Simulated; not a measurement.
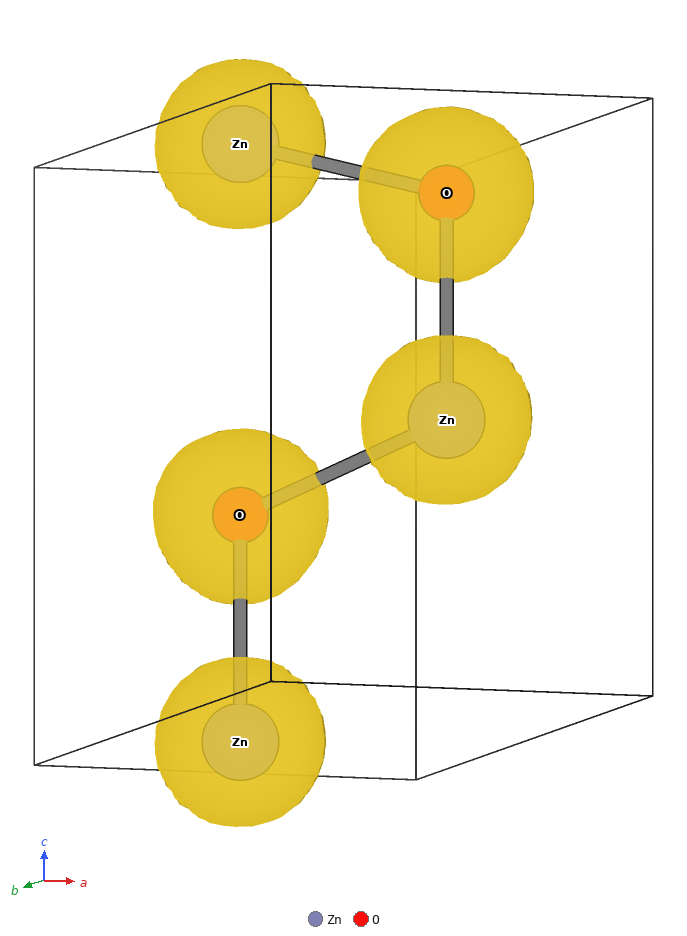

ZnO. Isosurface of the valence electron density at 1 e/Å³ (yellow), seen at an oblique angle. Sticks mark near contacts.

Space group P6₃mc; a cell that goes back to a database of computed crystals (as listed there, or changed since), not necessarily the ambient phase.

Level of theory: DFT PBE, scalar-relativistic, plane waves, PAW.

Core electrons are frozen (PAW), and the valence fields are smoothed inside the atomic spheres.

Input file:

```
crystal:
  lattice:
    - [3.23735102, 0.0, 0.0]
    - [-1.61867551, 2.80362823, 0.0]
    - [0.0, 0.0, 5.2220613]
  atoms:
    - { symbol: Zn, position: [0.66666667, 0.33333333, 0.5005917] }
    - { symbol: Zn, position: [0.33333333, 0.66666667, 0.0005917] }
    - { symbol: O, position: [0.66666667, 0.33333333, 0.8797183] }
    - { symbol: O, position: [0.33333333, 0.66666667, 0.3797183] }
basis:
  ecutwfc: 420
kpoints:
  mp_grid: { grid: [12, 12, 6] }
hamiltonian:
  xc: pbe
scf:
  occupations: { method: gaussian, width: 0.02 }
output:
  forces: true
  stress: true
  eigenvalues: true
  write_density: true
  write_potential: true
  elf: true
  volumetric_format: npy
relax:
  adjacent_minimum: "off"
  f_tol: 0.005
  max_steps: 80
  cell: { stress_tol: 0.05 }
```

Run with:

```sh
dft run input.yaml --threads 8 --pin off --max-ram 20480MiB --backend cpu --events-out ev --progress --plain --runs-dir out
```

Below, planes, directions and counts refer to the conventional cell (a = 3.28 Å, b = 3.28 Å, c = 5.29 Å, α = 90.00°, β = 90.00°, γ = 120.00°).

The fields are those of the relaxed geometry.

How is the density connected at this value?

At this value the density breaks into separate islands; it holds about 70 % of the electrons treated as valence. It bridges none of the near contacts. It is pinched off along the shortest Zn–O (2.00 Å) contacts. On the grid the lowest density along these lines, outside the cores, is 0.56 e/Å³ (Zn–O, 2.00 Å).

Does the calculation give a band gap?

It is gapped, with a Kohn–Sham gap of 0.74 eV on the k-point mesh (the band edges may lie off the mesh, which would make the gap smaller).

Run time: the PBE cell relaxation behind this (4 atoms in its input) took 13 s of wall time on 8 threads of Intel Xeon at 2.7 GHz, with a peak memory of 0.57 GiB. The host was shared with other jobs. The program was a development build.
